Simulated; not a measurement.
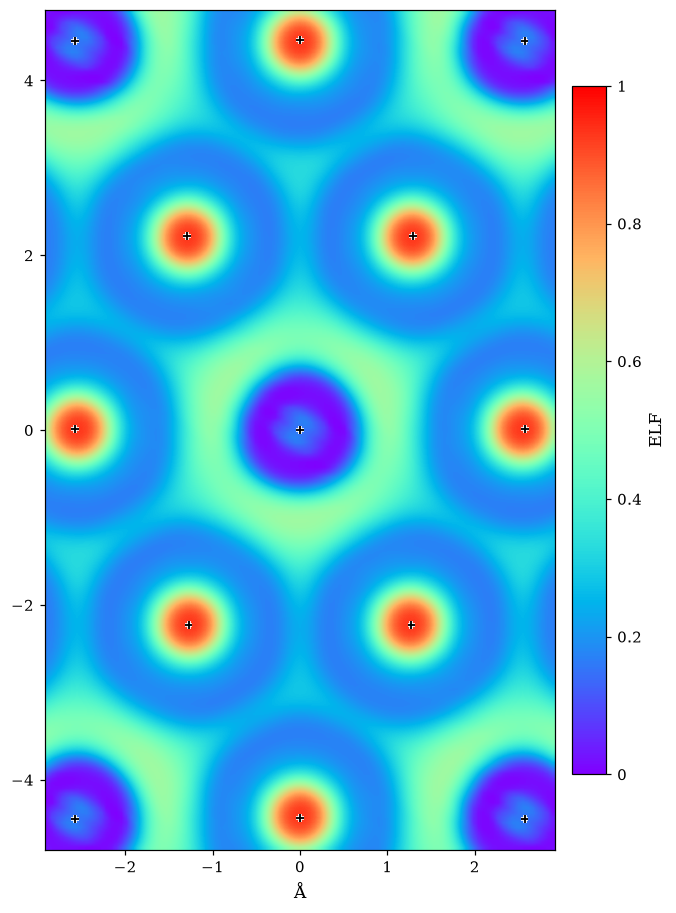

The ELF on a plane through atoms (crosses mark nuclei in the plane).

The calculation used DFT PBEsol, scalar-relativistic, plane waves, PAW.

Candidates:
A. HfN, a = 4.50 Å, b = 4.50 Å, c = 4.50 Å, α = 90.00°, β = 90.00°, γ = 90.00°. Space group Fm-3m; computed without spin polarisation.
B. AlCu3, a = 5.14 Å, b = 5.14 Å, c = 4.18 Å, α = 90.00°, β = 90.00°, γ = 120.00°. Space group P6₃/mmc; a cell that goes back to a database of computed crystals (as listed there, or changed since), not necessarily the ambient phase; computed without spin polarisation.

**Which candidate gave the map?**

Candidate B: AlCu3 on the (001) plane of the conventional cell, which holds Al and Cu. Cu–Cu (2.55 Å): the ELF is about 0.25 at the midpoint; no shared electron pair shows on this line. Al–Cu (2.57 Å): the ELF is about 0.40 at the midpoint.

Time and hardware: of two timed runs behind this (PBEsol cell relaxation; inputs of 2 to 8 atoms), the shorter needed 10 s of wall time and the longer 78 s, on 2 threads of Intel Xeon Platinum 8488C (Sapphire Rapids). The hosts were shared with other jobs. The program was a development build.
